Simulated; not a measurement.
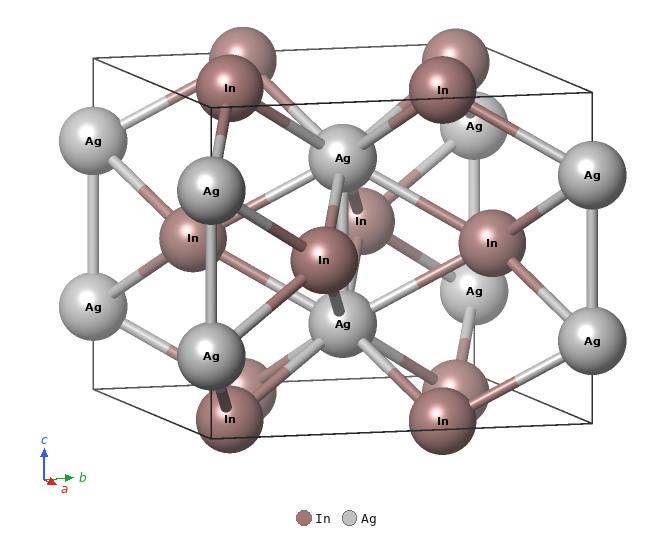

Ball-and-stick drawing of the structure, looking slightly off an axis. One conventional unit cell is framed, with atoms on its boundary repeated. Cell: a = 6.95 Å, b = 6.95 Å, c = 5.82 Å, α = 90.00°, β = 90.00°, γ = 90.00°.

The structure comes from a structure as deposited in the Crystallography Open Database. Earlier steps of the study may have refined or changed the cell and positions. It went into a calculation with the program.

Describe the arrangement of the atoms.

This is In₂Ag. It is body-centred tetragonal, space group I4/mcm (No. 140). The cell has 12 atoms, namely 8 In, 4 Ag. The coordination, counted out to bonding distance, is In 5 and Ag 10.

The calculation used DFT PBE, scalar-relativistic, plane waves, PAW, with 420 eV cutoff, k-points about 0.18 Å⁻¹ apart, Gaussian smearing of 0.1 eV, no spin polarisation.

What does the calculation say: metal or gapped?

No gap: in this calculation bands cross the Fermi level.

How are the electrons shared out in a Bader analysis?

In +0.21 e; Ag -0.41 e.

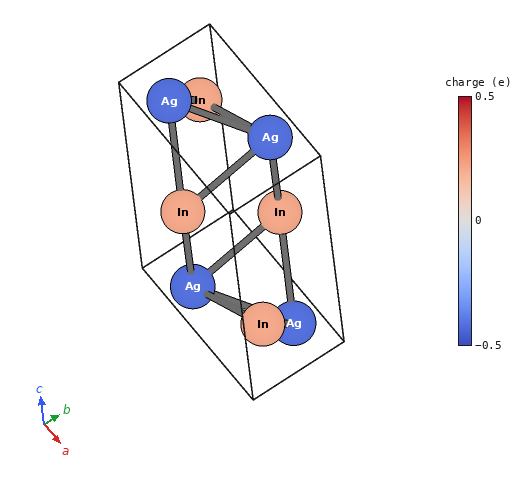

The atoms coloured by those charges. The run's cell of 6 atoms is drawn, so axes and origin can differ from the first picture.

Is this the optimised geometry for these settings?

Yes. All forces vanish to within 0.01 eV/Å. The pressure is 0.0 GPa, close to zero.

Time and hardware: the PBE single point behind this (6 atoms in its input) took 1.8 min (wall time) on one thread (processor not recorded). The program was a development build.
